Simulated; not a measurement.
## Energy of LaSbTe along an even scaling of the cell

System: LaSbTe (6 atoms in the cell).
Method: Kohn-Sham DFT of a periodic cell, PBE, built-in PAW, no spin polarisation.

The 5 runs differ only in the geometry, by an even scaling of the cell at fixed fractional positions. The structure derives from a Materials Project entry.

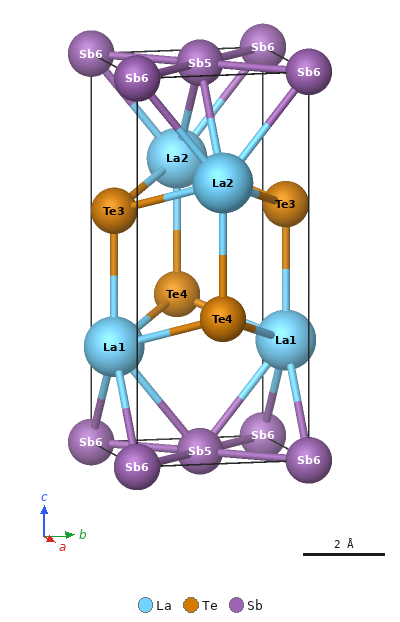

Figure 1. The structure of run 3 (ball-and-stick view of the cell of the calculation, seen slightly off an axis; atoms are numbered from 1 in the order of the input).

**Input of run 3**
```yaml
crystal:
  lattice:
    - [4.4390737984, 0.0, 0.0]
    - [0.0, 4.4390737984, 0.0]
    - [0.0, 0.0, 9.80448222]
  atoms:
    - { symbol: La, position: [0.5, 0.0, 0.27767918] }
    - { symbol: La, position: [0.0, 0.5, 0.72232082] }
    - { symbol: Te, position: [0.5, 0.0, 0.62746662] }
    - { symbol: Te, position: [0.0, 0.5, 0.37253338] }
    - { symbol: Sb, position: [0.5, 0.5, 0.0] }
    - { symbol: Sb, position: [0.0, 0.0, 0.0] }
hamiltonian:
  xc: pbe
  pseudopotentials: { kind: paw }
kpoints:
  mp_grid: { grid: [6, 6, 3] }
scf:
  occupations: { method: fermi_dirac, width: 0.05 }
output:
  forces: true
  stress: true
  eigenvalues: true
```

Command:
```bash
dft run input.yaml --threads 2 --pin off --max-ram 5120MiB --backend cpu --events-out ev --progress --plain --runs-dir out
```

Run 2 differs from it as follows:
```diff
-    - [4.4390737984, 0.0, 0.0]
-    - [0.0, 4.4390737984, 0.0]
-    - [0.0, 0.0, 9.80448222]
+    - [4.3802711952, 0.0, 0.0]
+    - [0.0, 4.3802711952, 0.0]
+    - [0.0, 0.0, 9.674606236]
```

**Results, with one run withheld**

| run | volume per atom (Å³) | free energy per atom, from the lowest run given (meV) | pressure (GPa) |
| --- | --- | --- | --- |
| 1 | 30.306 | 7.28 | 2.49 |
| 2 | 30.937 | ? | ? |
| 3 | 32.200 | 0.00 | −1.07 |
| 4 | 32.832 | 6.13 | −2.03 |
| 5 | 33.463 | 15.84 | −2.88 |

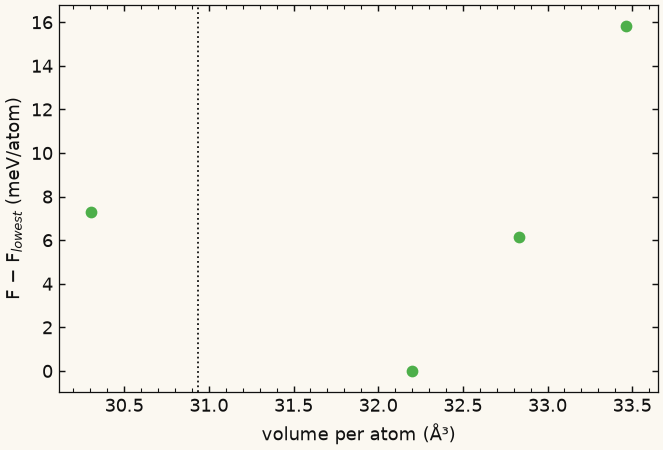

Figure 2. Free energy per atom of the runs given; the dotted line marks run 2.

Fit the runs given and predict run 2.

A quadratic polynomial in V^(−2/3) (the Birch–Murnaghan form), fitted to the 4 runs given, misses them by under 0.01 meV per atom. With x = V^(−2/3) − 0.09888 Å⁻², it reads F = −0.24432 − 3048.7 x + 1.2341e+06 x² (meV per atom). At run 2 it gives 0.15 meV per atom, and the run itself gives 0.10. The slope of the fit gives a pressure −dF/dV of 1.17 GPa there, and the run prints 1.18 GPa. The fit has its minimum at 31.568 Å³ per atom, where V d²F/dV² gives 55.8 GPa. Cell shape and fractional positions are held, so this is the stiffness under even scaling; the relaxed bulk modulus wasn't computed.

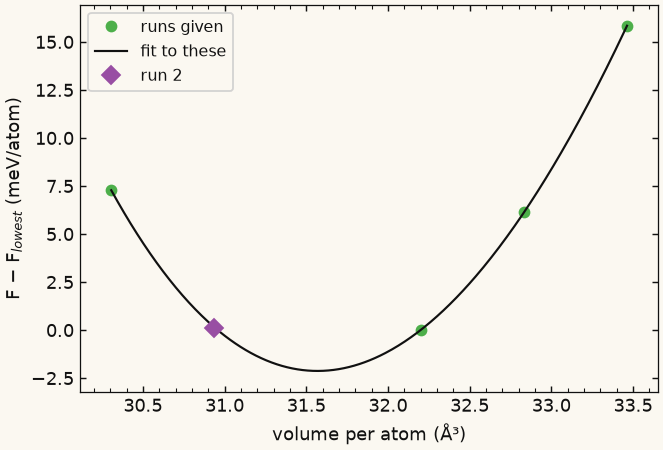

Figure 3. The fit and the withheld run.

**Output, shortened to warnings, some set-up lines, iterations and results (run 2)**
```
Basis set: ecut = 420 eV, 3633 PW (Γ), exchange–correlation on 60×60×144 points (8 copies of the dense FFT grid, shifted against one another)
Symmetry: 16 space group operations
k-points: 20 of 108
Initial density: superposition of atomic densities (neutral atoms: chi_scale 0, normalization atom), corrected by the library's trained network
[...]
SCF iter   1: F=—  HF=-39436.780122 eV  |F-HF|=—  |Δ(HF+E_count)|=         —  Δρ=4.06e-3  dr2=9.45e-2  ethr=1.77e-3  ⟨swp⟩=8.1  Hψ=4099  notcnv=0
SCF iter   2: F=—  HF=-39436.773991 eV  |F-HF|=—  |Δ(HF+E_count)|=   6.13e-3  Δρ=2.42e-3  dr2=4.87e-2  ethr=1.13e-4  ⟨swp⟩=3.6  Hψ=1840  notcnv=0  defer=44
SCF iter   3: F=—  HF=-39436.771636 eV  |F-HF|=—  |Δ(HF+E_count)|=   2.36e-3  Δρ=7.76e-4  dr2=8.86e-3  ethr=5.79e-5  ⟨swp⟩=2.9  Hψ=1326  notcnv=0  defer=44
SCF iter   4: F=—  HF=-39436.770269 eV  |F-HF|=—  |Δ(HF+E_count)|=   1.37e-3  Δρ=5.24e-4  dr2=1.67e-3  ethr=1.05e-5  ⟨swp⟩=2.0  Hψ=1263  notcnv=0  defer=44
SCF iter   5: F=—  HF=-39436.770138 eV  |F-HF|=—  |Δ(HF+E_count)|=   1.30e-4  Δρ=1.87e-4  dr2=2.08e-4  ethr=1.99e-6  ⟨swp⟩=2.5  Hψ=1645  notcnv=0  defer=44
SCF iter   6: F=—  HF=-39436.770102 eV  |F-HF|=—  |Δ(HF+E_count)|=   3.64e-5  Δρ=5.31e-5  dr2=8.62e-6  ethr=2.47e-7  ⟨swp⟩=2.5  Hψ=1858  notcnv=0  defer=44
SCF iter   7: F=—  HF=-39436.770084 eV  |F-HF|=—  |Δ(HF+E_count)|=   1.85e-5  Δρ=2.17e-5  dr2=2.14e-6  ethr=1.03e-8  ⟨swp⟩=2.0  Hψ=1630  notcnv=0  defer=44
SCF iter   8: F=—  HF=-39436.770084 eV  |F-HF|=—  |Δ(HF+E_count)|=   2.55e-9  Δρ=8.83e-6  dr2=1.63e-7  ethr=2.55e-9  ⟨swp⟩=2.0  Hψ=1578  notcnv=0  defer=44
SCF iter   9: F=-39436.770084 eV  HF=-39436.770084 eV  |F-HF|=4.23e-9  |Δ(HF+E_count)|=   4.30e-9  Δρ=2.18e-6  dr2=1.20e-8  ethr=1.19e-10  ⟨swp⟩=14.8  Hψ=5038  notcnv=0
SCF 1 converged in 9 iterations: F = -39436.770084 eV  dr2 = 1.20e-8
SCF converged after 9 iterations
Free energy (F): -39436.770084 eV
Harris-Foulkes:  -39436.770084 eV  (|F-HF|=4.23e-9)
Internal energy: -39436.762972 eV  (E = F + TS)
E sigma→0 (E₀):  -39436.766528 eV
Entropy (-TS):   -0.007111 eV (-1.185 meV/atom)
Fermi energy:    10.651220 eV
--- Per-component energies (eV) ---
  E_band       = -838.833231
  E_kinetic    = 1160.481882
  E_local      = -6237.480397  (includes V_loc(G=0)·N_el)
  E_nonlocal   = 298.010289
  E_hartree    = 3260.241453
  E_xc         = -805.974938
  E_vxc        = -698.609992  (∫ρ·V_xc dr)
  E_paw        = -29311.857235  (= ΣΔE_a)
  E_vpaw       = -1881.717948  (= ΣTr[D̂ρ^β])
  E_aug_tail   = -0.000373  (compensation charges beyond the density's cutoff)
  E_ewald      = -7800.183653
  E_smearing   = -0.007111  (= −TS)
  E_closure    = -0.000000  (closes the sum)
  Σ components = -39436.770084   (vs F -39436.770084, Δ=0.00e0)
--- Forces (eV/Å), atoms counted from 1 ---
  atom   1  La     0.00000000     0.00000000    -0.04408604
  atom   2  La     0.00000000     0.00000000     0.04408604
  atom   3  Te     0.00000000     0.00000000    -0.02420449
  atom   4  Te     0.00000000     0.00000000     0.02420449
  atom   5  Sb     0.00000000     0.00000000    -0.00000000
  atom   6  Sb     0.00000000     0.00000000     0.00000000
  max |Σ_I F_I| component: 6.94e-18 eV/Å
--- Stress (GPa, compression-positive) ---
        1.499636       0.000000       0.000000
        0.000000       1.499636       0.000000
        0.000000       0.000000       0.527536
  P = ⅓ Tr σ = 1.1756 GPa (11.756 kbar)
```

Time and hardware: 5 timed runs behind this (PBE single point; inputs of 6 atoms) took 7.3 to 9.2 s of wall time each (median 8.3 s), on 2 threads of Arm Neoverse V1. The hosts were shared, so the times are rough. The program was a development build.
